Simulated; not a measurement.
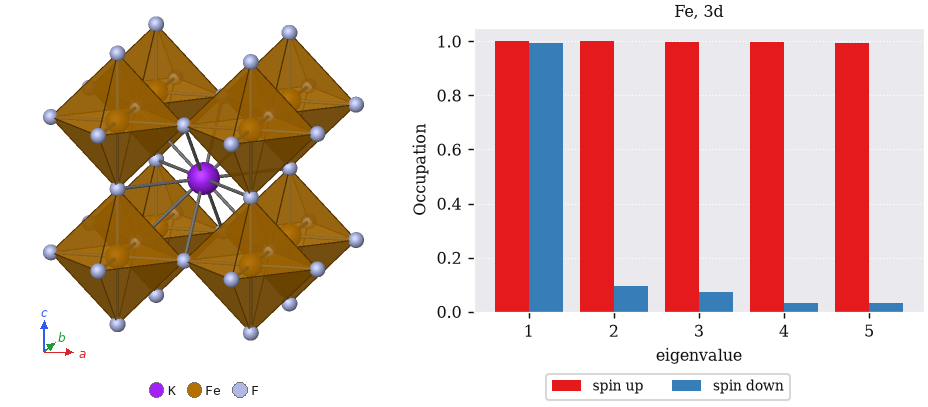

Eigenvalues of the local occupation matrix of the d shell (Löwdin-orthogonalised atomic projectors). The structure is drawn too. System: KFeF3, space group Pm-3m (No. 221), 5 atoms in the cell, KFeF3 type. Computed with an electronic-structure code: DFT PBEsol+U+J, scalar-relativistic, plane waves, PAW, U = 4 eV, J = 0.5 eV on Fe d, spin-polarised, 5×5×5 k mesh, 420 eV cutoff, Gaussian smearing of 0.05 eV.

Counting eigenvalues over 0.6 as filled, Fe has 6 filled d states (d⁶), 5 up and 1 down, high spin; the eigenvalues sum to 6.2. The small eigenvalues come from mixing with neighbours' orbitals.

Start of the run: ferromagnetic start, free, natural orbitals of the symmetric run filled by rank. Such runs often end in metastable states, so this need not be the lowest one. The occupations of the open shells lower the symmetry of the state.

Timing: the run behind this (5 atoms in its input) needed 1.8 s of wall time on 4 threads of Intel Xeon 6975P-C (Granite Rapids), with a peak memory of 0.46 GiB. The host was shared, so the time is rough. The program was a development build.
